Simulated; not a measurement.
## Single-point calculation, with input and output: Al7P8 (charge −3)

Al7P8 (defect cell, 15 atoms in the cell, total charge −3), computed with DFT LDA, scalar-relativistic, plane waves, PAW, PAW set soft_1, no spin polarisation.

The structure derives from an entry of the Crystallography Open Database. Figures and captions count atoms from 1; the log counts them from 0 in places.

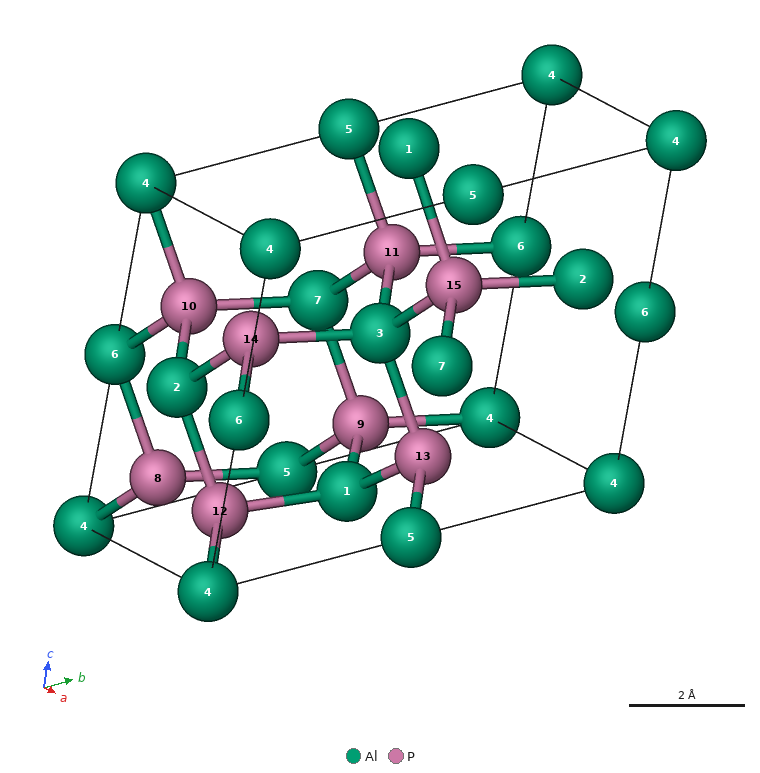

**Figure 1.** The structure as given in the input (ball-and-stick view of the cell of the calculation, seen slightly off an axis; atoms are numbered from 1 in the order of the input).

### Input
```yaml
crystal:
  lattice:
    - [0.0, -5.4338979818, -5.4338979818]
    - [-5.4338979818, -5.4338979818, 0.0]
    - [-5.4338979818, 0.0, -5.4338979818]
  atoms:
    - { symbol: Al, position: [0.4674677928, 0.5, 0.0325322072] }
    - { symbol: Al, position: [0.5, 0.0, 0.5] }
    - { symbol: Al, position: [0.5, 0.5, 0.5] }
    - { symbol: Al, position: [1.0, 0.0, 0.0] }
    - { symbol: Al, position: [1.0, 0.5, 0.0] }
    - { symbol: Al, position: [1.0, 0.0, 0.5] }
    - { symbol: Al, position: [1.0, 0.5, 0.5] }
    - { symbol: P, position: [0.125, 0.125, 0.125] }
    - { symbol: P, position: [0.125, 0.625, 0.125] }
    - { symbol: P, position: [0.125, 0.125, 0.625] }
    - { symbol: P, position: [0.125, 0.625, 0.625] }
    - { symbol: P, position: [0.625, 0.125, 0.125] }
    - { symbol: P, position: [0.625, 0.625, 0.125] }
    - { symbol: P, position: [0.625, 0.125, 0.625] }
    - { symbol: P, position: [0.625, 0.625, 0.625] }
total_charge: -3
basis:
  ecutwfc: 420
kpoints:
  mp_grid: { grid: [4, 4, 4] }
hamiltonian:
  xc: lda
  pseudopotentials: { kind: paw, paw: { folder: soft_1 } }
scf:
  occupations: { method: gaussian, width: 0.05 }
output:
  forces: true
  stress: true
  eigenvalues: true
  write_density: true
  write_potential: true
  elf: true
  volumetric_format: npy
```

Command:
```bash
dft run input.yaml --threads 4 --pin off --max-ram 8192MiB --backend cpu --events-out ev --progress --plain --runs-dir out
```

### Output
```
Warning: [file] the record states the generating functional pbe (its physics header spells it `PBE`), which answers neither for hamiltonian.xc's functional nor for the lda family's — results may be inconsistent (PPs are generated against a specific XC)
Warning: [file] the record states the generating functional pbe (its physics header spells it `PBE`), which answers neither for hamiltonian.xc's functional nor for the lda family's — results may be inconsistent (PPs are generated against a specific XC)
Engine: dft, x86_64-unknown-linux-gnu
Pseudopotentials: kind: paw
Pseudopotential: Al, paw, valence charge 3, recommended cutoff 420 eV (normal), [file]
Pseudopotential: P, paw, valence charge 5, recommended cutoff 420 eV (normal), [file]
Functional definition: SPW92
  exchange = slater_x
  correlation = pw_c
Crystal: 15 atoms, lattice volume = 320.896 Å³
Basis set: ecut = 420 eV, 6231 PW (Γ)
Bands: 47, of which v1, the nominal top of the filled ones, is band 32 counted from 1 (31 counted from 0)
Symmetry: 2 space group operations
Space group: Cm (ITA 8), of the structure as read, at distance tolerance 6.8e-5 Å
k-points: 24 of 64 (time reversal used)
Non-local potential: Al, projectors of the file, l = 0: 2, l = 1: 2, l = 2: 1
Non-local potential: P, projectors of the file, l = 0: 2, l = 1: 2, l = 2: 1
PAW form: soft (Blöchl's): semilocal exchange-correlation on the pseudo side does not see the compensation charge
PAW frozen core: Al, regenerated for the run's functional, and the local potential with it (the file was generated under x = pbe(κ = 0.804, μ = 0.2195149727645171), c = pbe(β = 0.06672455060314922))
PAW frozen core: P, regenerated for the run's functional, and the local potential with it (the file was generated under x = pbe(κ = 0.804, μ = 0.2195149727645171), c = pbe(β = 0.06672455060314922))
PAW one-centre angular grid: Al, 110 points (default); XC on 64 Gauss nodes
PAW one-centre angular grid: P, 110 points (default); XC on 64 Gauss nodes
Initial density: superposition of atomic densities (chi_scale 0.1, normalization cell, long waves kept (reshape's long-wave potential 0.02 eV rms))
Initial wavefunctions: pseudopotential atomic-orbital guess
Functional: x = slater, c = lda
SCF iter   1: F=—  HF=-9389.077603 eV  |F-HF|=—  |Δ(HF+E_count)|=         —  Δρ=3.77e-2  dr2=6.72e0  ethr=3.10e-3  ⟨swp⟩=12.3  Hψ=7783  notcnv=0  defer=11
preconditioner: auto → Resta (q_TF=auto, 2.085 Å⁻¹)  ε∞=4.9  [insulator: Δε(μ)=0.738 eV  Ē_g=8.446 eV  σ=0.050 eV  W_gap=1.00  n_scr=58 (ndim 8)  ℏωp=16.6 eV  f_vac=0.000  D(μ)=0.00/eV (n_scr^D=0)  ε∞_Penn≈4.9]
SCF iter   2: F=—  HF=-9387.213710 eV  |F-HF|=—  |Δ(HF+E_count)|=    1.86e0  Δρ=2.04e-2  dr2=1.74e0  ethr=3.10e-3  ⟨swp⟩=3.1  Hψ=2034  notcnv=0  defer=204
SCF iter   3: F=—  HF=-9386.632515 eV  |F-HF|=—  |Δ(HF+E_count)|=   5.81e-1  Δρ=2.66e-3  dr2=3.22e-2  ethr=2.73e-3  ⟨swp⟩=2.5  Hψ=1583  notcnv=0  defer=204
SCF iter   4: F=—  HF=-9386.628524 eV  |F-HF|=—  |Δ(HF+E_count)|=   3.99e-3  Δρ=5.97e-4  dr2=1.82e-3  ethr=5.03e-5  ⟨swp⟩=3.7  Hψ=2198  notcnv=0  defer=182
SCF iter   5: F=—  HF=-9386.628676 eV  |F-HF|=—  |Δ(HF+E_count)|=   1.52e-4  Δρ=1.75e-4  dr2=1.50e-4  ethr=2.84e-6  ⟨swp⟩=2.2  Hψ=1642  notcnv=0  defer=182
SCF iter   6: F=—  HF=-9386.628677 eV  |F-HF|=—  |Δ(HF+E_count)|=   1.70e-6  Δρ=4.83e-5  dr2=2.04e-5  ethr=2.34e-7  ⟨swp⟩=2.1  Hψ=1583  notcnv=0  defer=182
SCF iter   7: F=—  HF=-9386.628632 eV  |F-HF|=—  |Δ(HF+E_count)|=   4.51e-5  Δρ=1.32e-5  dr2=9.84e-7  ethr=3.18e-8  ⟨swp⟩=2.2  Hψ=1589  notcnv=0  defer=182
SCF iter   8: F=-9386.628632 eV  HF=-9386.628632 eV  |F-HF|=5.99e-8  |Δ(HF+E_count)|=   1.01e-7  Δρ=3.82e-6  dr2=9.84e-8  ethr=1.56e-10  ⟨swp⟩=25.9  Hψ=12264  notcnv=0
SCF 1 converged in 8 iterations: F = -9386.628632 eV  dr2 = 9.84e-8
  greatest PAW one-centre occupation: 0.779 electrons in one spin orbital (limit 2), on the P atom at site 8 (counted from 0), in its partial waves of l = 0
SCF converged after 8 iterations
Free energy (F): -9386.628632 eV
Harris-Foulkes:  -9386.628632 eV  (|F-HF|=5.99e-8)
Internal energy: -9386.627773 eV  (E = F + TS)
E sigma→0 (E₀):  -9386.628202 eV
Entropy (-TS):   -0.000859 eV (-0.057 meV/atom)
Fermi energy:    5.859811 eV
--- Per-component energies (eV) ---
  E_band       = 7.234478
  E_kinetic    = 746.060455
  E_local      = -684.484910  (includes V_loc(G=0)·N_el)
  E_nonlocal   = 354.032322
  E_hartree    = 209.183562
  E_xc         = -866.144225
  E_vxc        = -730.730392  (∫ρ·V_xc dr)
  E_paw        = -7354.269367  (= ΣΔE_a)
  E_vpaw       = -96.011794  (= ΣTr[D̂ρ^β])
  E_aug_tail   = -0.000027  (compensation charges beyond the density's cutoff)
  E_ewald      = -1792.334412
  E_core_change = 1.328829  (= ΣΔE_core)
  E_smearing   = -0.000859  (= −TS)
  E_closure    = 0.000000  (closes the sum)
  E_deformation_potential = -34.496306  (in the stress; not in F)
  Σ components = -9386.628632   (vs F -9386.628632, Δ=0.00e0)
--- Forces (eV/Å), atoms counted from 1 ---
  atom   1  Al     2.13800084    -2.13800084    -2.50885541
  atom   2  Al     0.17903122    -1.46212984    -0.12150758
  atom   3  Al     1.46212984    -0.17903122    -0.12150758
  atom   4  Al    -1.69194789    -0.16738188     0.11390415
  atom   5  Al     0.16738188     1.69194789     0.11390415
  atom   6  Al    -0.04572743     0.04572743     1.57888710
  atom   7  Al    -0.24944194     0.24944194     0.02139917
  atom   8  P      0.47007467    -0.47007467    -0.46247102
  atom   9  P     -1.10431001     1.10431001     1.25892913
  atom  10  P      0.07126415     0.03237689    -0.05142849
  atom  11  P     -0.03237689    -0.07126415    -0.05142849
  atom  12  P      0.23941936     0.60082822     0.51576003
  atom  13  P     -0.60082822    -0.23941936     0.51576003
  atom  14  P     -0.44538799     0.44538799    -0.46739295
  atom  15  P     -0.55727025     0.55727025    -0.33395731
  max |Σ_I F_I| component: 1.13e-5 eV/Å
--- Stress (GPa, compression-positive) ---
       -4.592921      -0.336468      -0.602765
       -0.336468      -4.592921       0.602765
       -0.602765       0.602765      -4.310946
  P = ⅓ Tr σ = -4.4989 GPa (-44.989 kbar)
--- Band table (eV; the first three rows and the last of 24) ---
  k-point 0: bands = ["-7.5207", "-6.2111", "-5.9377", "-5.6680", "-4.8473", "-4.1709", "-4.1372", "-4.1095", "-2.0276", "-1.5497", "-1.4418", "-1.3127", "-1.1362", "-1.0819", "1.8776", "1.9412", "2.0058", "2.0206", "2.1204", "2.2209", "2.3275", "3.4601", "3.5784", "3.6605", "3.6903", "3.7922", "3.8456", "3.8582", "4.0711", "5.4784", "5.6545", "5.7453", "5.8943", "5.9329", "5.9588", "6.0661", "6.4853", "6.5766", "7.0586", "7.1178", "7.1375", "7.3540", "8.3805", "8.4555", "8.5980", "8.8071", "8.9025"]
  k-point 1: bands = ["-7.3681", "-6.4416", "-5.9302", "-5.6626", "-4.9555", "-4.2708", "-4.2371", "-4.1627", "-1.7191", "-1.3219", "-1.2113", "-0.9582", "-0.8734", "-0.6228", "1.4097", "1.4254", "1.6250", "2.1244", "2.2515", "2.2653", "2.3323", "2.7647", "2.9802", "3.0683", "3.2690", "3.3952", "3.4796", "3.8300", "3.8819", "5.0811", "5.7365", "5.7792", "6.0291", "6.1322", "6.1374", "7.0200", "7.2532", "7.2859", "7.3979", "7.6211", "7.6535", "7.7128", "8.7868", "8.8145", "8.8171", "8.9505", "8.9882"]
  k-point 2: bands = ["-7.0064", "-6.8870", "-5.9220", "-5.6547", "-5.0304", "-4.3643", "-4.3286", "-4.2110", "-1.3743", "-0.9432", "-0.8311", "-0.8083", "-0.6882", "0.4670", "0.7475", "1.0361", "1.2881", "1.4796", "2.1248", "2.1582", "2.2791", "2.4692", "2.5522", "2.8353", "2.9629", "3.1422", "3.2134", "3.8501", "3.9023", "4.2674", "5.6435", "5.6866", "6.5091", "6.5523", "6.6287", "7.0080", "7.1292", "7.2152", "7.4797", "9.0507", "9.0901", "9.0963", "9.2138", "9.3207", "9.4653", "9.4793", "9.5587"]
  k-point 23: bands = ["-6.9281", "-6.7545", "-6.0126", "-5.9038", "-5.1548", "-4.5816", "-4.1469", "-4.1442", "-1.0894", "-0.8421", "-0.3040", "-0.1907", "-0.1641", "0.4244", "0.7687", "0.7888", "0.9535", "1.1461", "1.2840", "1.4385", "2.1911", "2.2125", "2.5343", "2.6590", "3.1643", "3.1677", "3.2156", "3.5216", "3.7033", "3.9238", "5.4389", "5.4539", "6.7055", "6.9707", "7.5674", "7.8220", "7.8648", "8.1940", "8.4691", "8.5051", "9.5050", "9.6876", "9.7295", "9.8584", "9.9387", "9.9433", "10.0609"]
```

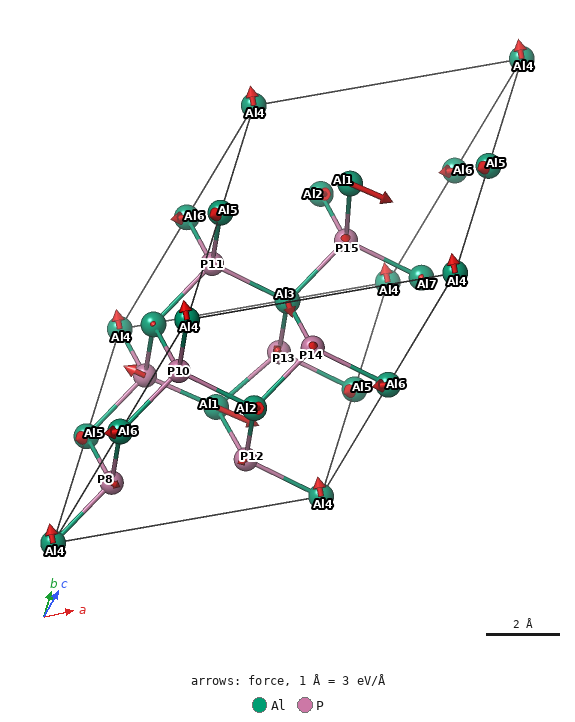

**Figure 2.** Forces on the atoms as red arrows (ball-and-stick view of the cell of the calculation, seen at an oblique angle; atoms are numbered from 1 in the order of the input); the smallest are left out. The largest act on Al1 (3.93 eV/Å); P9 (2.01 eV/Å); Al4, Al5 (1.70 eV/Å); Al6 (1.58 eV/Å), among others. The geometry is not a stationary point of this energy.

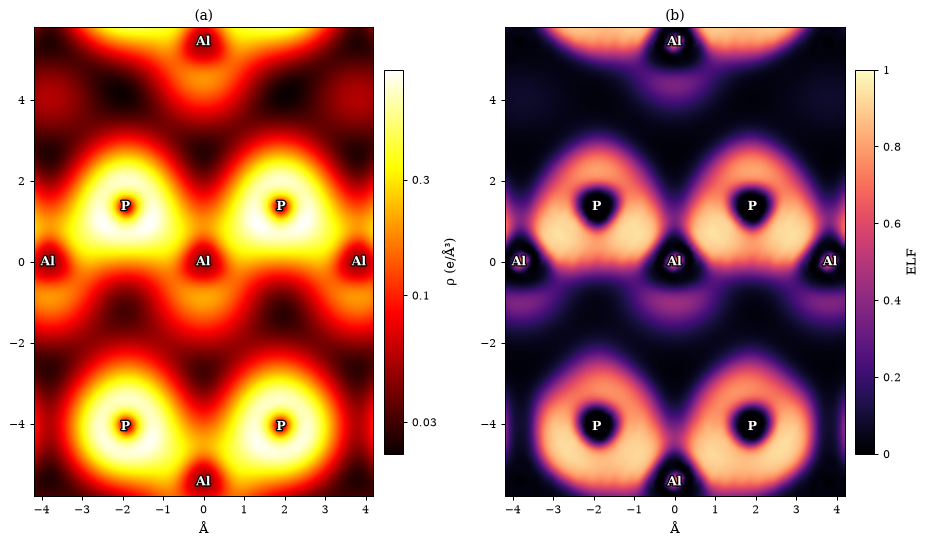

**Figure 3.** (a) valence pseudo-density; (b) electron localisation function on the (011̄) plane of the calculation cell. Away from the nuclei the density in this plane falls to 0.02 e/Å³ at its lowest. In a PAW calculation such maps are meaningful between the atoms, not at the nuclei.

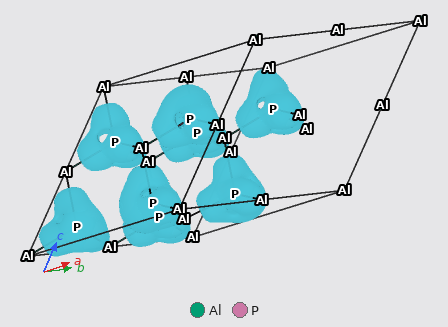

**Figure 4.** Isosurface of the ELF at 0.75 (cyan), seen at an oblique angle. Only the valence region is drawn (cores and ρ < 0.01 e/Å³ removed). Sticks mark near contacts. The outline is the calculation cell. Values along the shortest contacts: Al–P (2.15 Å): the ELF peaks at about 0.95 between the atoms (localised, shared-pair bonding). Al–P (2.35 Å): the ELF peaks at about 0.95 between the atoms (a covalent bond).

### Results in brief

```csv
quantity,value
outcome,converged
electrons treated,64
free energy,−9386.6286 eV
Fermi energy,5.860 eV
gap on the k-point mesh,0.10 eV
pressure,−4.50 GPa
largest force (length of the vector),3.929 eV/Å
hardware,"4 threads of Intel Xeon (Sapphire Rapids), 32 GiB of memory available, shared host"
wall time,6.8 s (CPU time 25 s)
peak memory,0.83 GiB
```

### Notes

The program warns: the PAW datasets were made with another functional.
